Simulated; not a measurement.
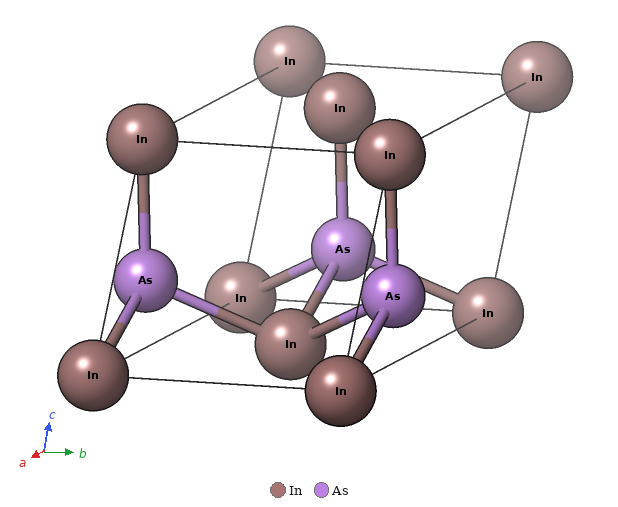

Drawn in the ball-and-stick manner and seen slightly off an axis. One conventional unit cell is framed, with atoms on its boundary repeated.

The bonds drawn are As–In up to 3.00 Å (cut-off distances).

Question: Work out the formula from the picture.

Answer: InAs. The cell holds 2 In, 2 As, counting shared atoms by their share.

Question: State the lattice type.

Answer: Base-centred monoclinic.

Question: Which atoms are bonded to As?

Answer: Four In in a distorted tetrahedral arrangement.

Question: In how many dimensions do the bonds extend?

Answer: The bonds build a three-dimensional framework.

The structure comes from a structure as deposited in the Crystallography Open Database. The cell was then strained or its atoms displaced on purpose. An electronic-structure calculation with the program was run on it.

At this level of theory the run's own cell isn't at rest (force components up to 1.8 eV/Å), so its distances can differ from those at equilibrium, the more so the softer the solid.

The r2SCAN single point behind this (2 atoms in its input) needed 68 s of wall time on one thread of Intel Xeon Platinum 8259CL (Skylake/Cascade Lake), with a peak memory of 0.79 GiB. The host was shared, and the program was a development build.
